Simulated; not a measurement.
Given this structure:

```
CELL_PARAMETERS angstrom
6.61737 0.00000 0.00000
0.00000 6.61737 0.00000
0.00000 0.00000 6.61737
ATOMIC_POSITIONS crystal
Cd 0.00000 0.00000 0.00000
Te 0.25000 0.25000 0.25000
Cd 0.00000 0.50000 0.50000
Te 0.25000 0.75000 0.75000
Cd 0.50000 0.00000 0.50000
Te 0.75000 0.25000 0.75000
Cd 0.50000 0.50000 0.00000
Te 0.75000 0.75000 0.25000
```

What does this file describe?

The formula is CdTe. Its lattice is face-centred cubic, its space group F-43m (No. 216). It belongs to the family called zinc blende (sphalerite type). Atoms per cell: 8 (4 Cd, 4 Te). Cd is linked to four Te in a tetrahedral arrangement at 2.87 Å. The coordination shell of Te holds four Cd in a tetrahedral arrangement at 2.87 Å. The bonds build a three-dimensional framework.

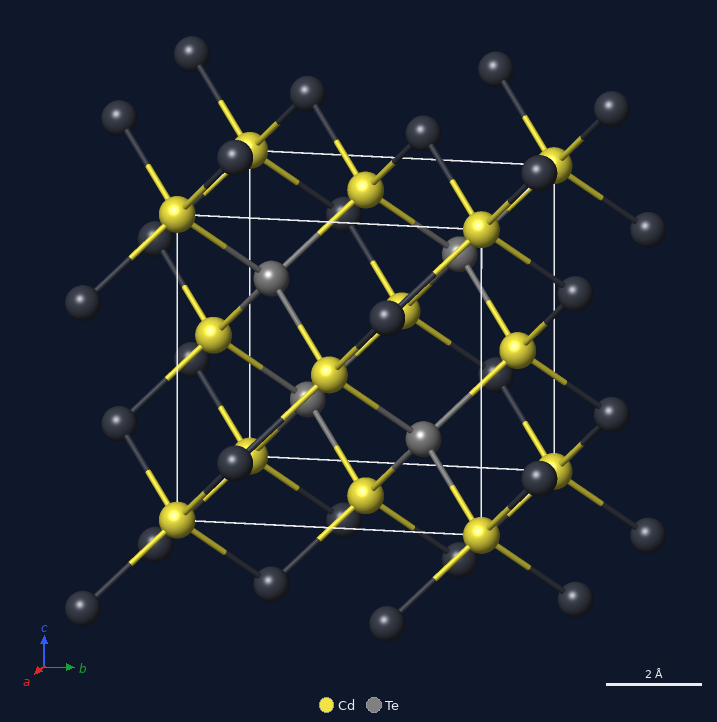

We look at a ball-and-stick model of the crystal slightly off an axis. The parallelepiped is the conventional unit cell. Bonds that leave the box are completed with the atoms at their other ends, in fainter colours. Colours: cadmium yellow, tellurium grey.

The initial geometry was a structure as deposited in the Crystallography Open Database. Earlier steps of the study, as a rule a relaxation of our own, may have changed the cell and positions, so they can lie some per cent off the listed ones. It was set up as input for a calculation with the program.

Timing: the PBE single point behind this (8 atoms in its input) was stopped at its time limit after 1.7 min of wall time on 2 threads of AMD EPYC 7R43 (Zen 3), with a peak memory of 1 GiB. Launch command: `dft run input.yaml --threads 2 --pin off --max-ram 5120MiB --backend cpu --events-out ev --progress --plain --runs-dir out`. The host was shared, and the program was a development build.
